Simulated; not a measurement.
Consider Ta.

```xyz
12
Lattice="0.0000 -2.1100 2.1100 0.0000 12.6600 12.6600 -4.2200 0.0000 0.0000" Properties=species:S:1:pos:R:3 pbc="T T T"
Ta   -3.1650   11.0775   13.1875
Ta   -3.1650    5.8025    5.8025
Ta   -1.0550   -0.5275    1.5825
Ta   -1.0550    6.8575    6.8575
Ta   -3.1650    6.8575    8.9675
Ta   -3.1650    1.5825    1.5825
Ta   -1.0550    1.5825    3.6925
Ta   -1.0550    8.9675    8.9675
Ta   -3.1650    8.9675   11.0775
Ta   -3.1650    3.6925    3.6925
Ta   -1.0550    3.6925    5.8025
Ta   -1.0550   11.0775   11.0775
```

Space group Cmcm; not relaxed (largest force 1.0 eV/Å); computed pressure about −5 GPa in this cell.

Level of theory: DFT PBEsol, scalar-relativistic, plane waves, PAW.

Predict the valence pseudo-density and electron localisation function between the atoms.

Answer. Ta–Ta (2.58 Å): ρ at the midpoint is about 0.46 e/Å³; the ELF is about 0.30 at the midpoint; no localised pair shows between them.
Ta–Ta (2.98 Å): the density is about 0.26 e/Å³ at the midpoint; the ELF is about 0.30 at the midpoint (no shared electron pair shows on this line).

Metal or insulator at this level of theory?

Answer. It has no gap at the Fermi level in this calculation.

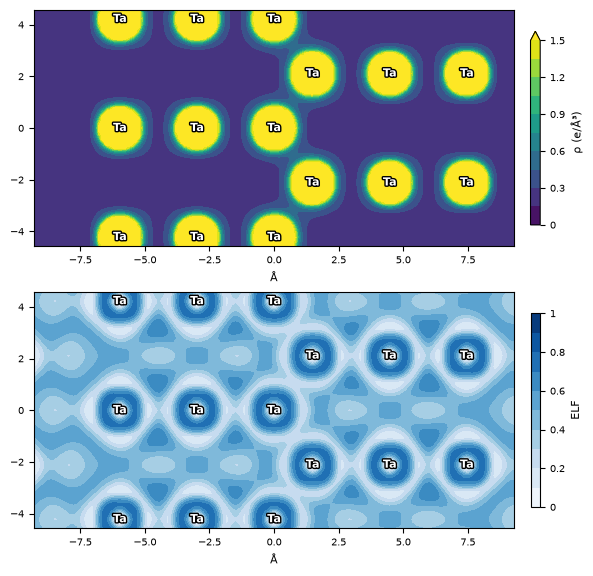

Computed valence pseudo-density and electron localisation function on the (100) plane of the conventional cell, in this order. 

Cost: the PBEsol single point behind this (6 atoms in its input) took 59 s of wall time on 2 threads of Arm Neoverse V1, with a peak memory of 1.1 GiB. Command: `dft run input.yaml --threads 2 --pin off --max-ram 5120MiB --backend cpu --events-out ev --progress --plain --runs-dir out`. The host was shared, and the program was a development build.
